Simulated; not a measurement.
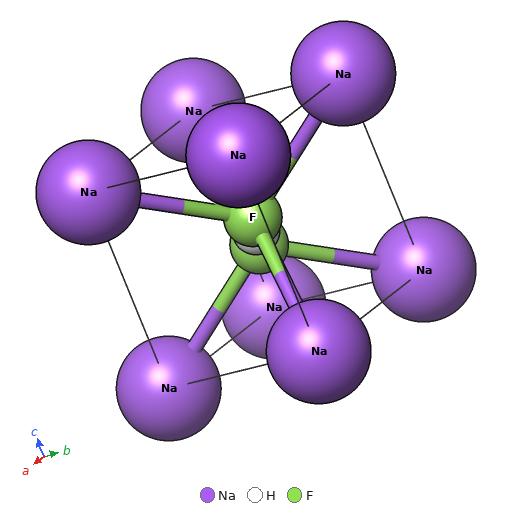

System: NaHF₂, space group R-3m (No. 166). The picture shows the cell.

Structure:
```xyz
4
Lattice="1.7284 0.9979 4.6389 -1.7284 0.9979 4.6389 0.0000 -1.9958 4.6389" Properties=species:S:1:pos:R:3 pbc="T T T"
Na    0.0000    0.0000    0.0000
H     0.0000    0.0000    6.9583
F     0.0000    0.0000    5.7058
F     0.0000    0.0000    8.2108
```

How it was computed, with an electronic-structure code: biaxial strain in the xy plane and strain along z of a crystal, fractional coordinates fixed, by plane-wave density functional theory with PAW datasets, free energies less that of the undisturbed cell. Level: PBEsol, no spin polarisation.

- wave cutoff: 420 eV
- k mesh: 9×9×9
- occupations: Gaussian
- smearing width: 0.05 eV
- k shift: (0, 0, 0) (mesh steps)
- start: as given

Predict the map of the energy change over strain zz and strain xx = yy. The grid: strain zz −0.05, 0, 0.05 ; strain xx = yy −0.05, 0, 0.05.

At the origin a neighbouring grid point lies 47 meV/atom lower, so the given structure isn't at the minimum of this landscape. The energy change is least, −47 meV/atom, at strain zz of −0.05 and strain xx = yy of 0.05, and largest, 92 meV/atom, at strain zz of 0.05 and strain xx = yy of −0.05. Near the origin the softest direction lies along strain xx = yy, turned by about 44° so that strain zz takes the opposite sign; the curvature across the valley is 1.7 times that along it.

Energy change (meV/atom); rows strain xx = yy, columns strain zz:
```tsv
	-0.05	0	0.05
-0.05	-2	29	92
0	-41	0	71
0.05	-47	0	76
```

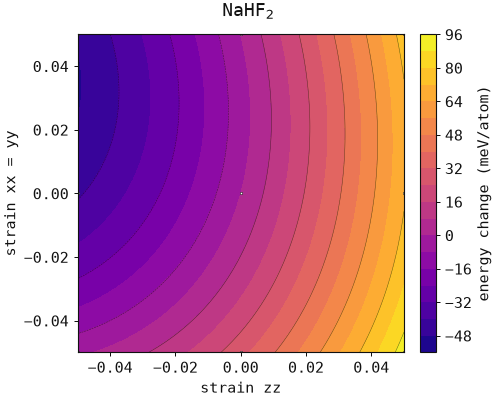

Caveats: odd k mesh can miss points on the zone edge; reference crystal is not relaxed.

Timing: 9 of the runs behind this (PBEsol single point; inputs of 4 atoms) needed 2.2 to 6 s of wall time each (median 2.7 s), on one thread of Arm Neoverse V1 (where recorded). Launch command of the longest: `dft run input.yaml --threads 1 --pin off --max-ram 2560MiB --backend cpu --events-out ev --progress --plain --runs-dir out`. Some hosts were shared with other jobs. The program was a development build.
